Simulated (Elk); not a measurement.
The structure in question:

```cif
data_structure
_symmetry_space_group_name_H-M 'P 63/m m c'
_symmetry_Int_Tables_number 194
_cell_length_a 3.6515
_cell_length_b 3.6515
_cell_length_c 5.7474
_cell_angle_alpha 90.000
_cell_angle_beta 90.000
_cell_angle_gamma 120.000
_cell_volume 66.37
loop_
_atom_site_label
_atom_site_type_symbol
_atom_site_symmetry_multiplicity
_atom_site_Wyckoff_symbol
_atom_site_fract_x
_atom_site_fract_y
_atom_site_fract_z
_atom_site_occupancy
Y1 Y 2 c 0.33333 0.66667 0.25000 1
```

> Work out the structure from the coordinates.

The element is yttrium. The atoms follow space group P6_3/mmc (No. 194); the Bravais lattice is primitive hexagonal. The arrangement is known as hexagonal close-packed (Mg type). The cell holds two atoms. Y is linked to twelve Y in an anticuboctahedral arrangement at 3.56 to 3.65 Å. The bonds build a three-dimensional framework.

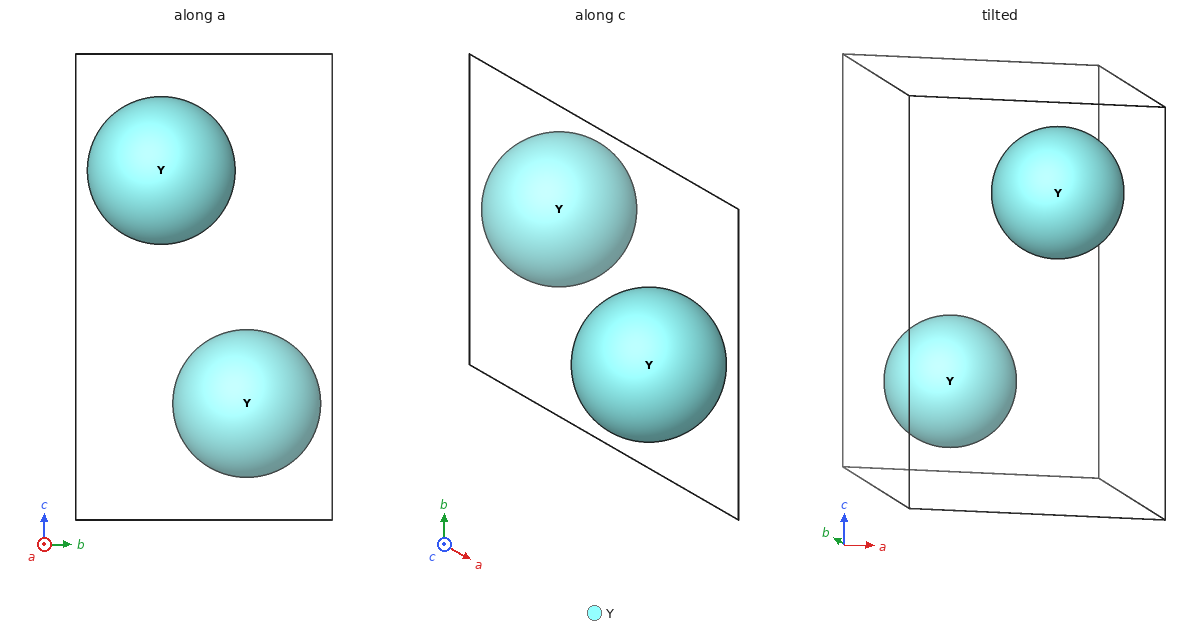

Spheres-only representation of a periodic structure, projected along the a axis, along the c axis and slightly off an axis. Atoms at the boundary of the conventional unit cell (the box) are drawn once for each face, edge or corner they touch. Colours: yttrium teal.

It goes back to a structure as deposited in the Crystallography Open Database. Earlier steps of the study may have refined or changed the cell and positions. Elk was used for an electronic-structure calculation on it.

Time and hardware: the Elk run behind this (2 atoms in its input) took 37 s on one thread (processor not recorded).
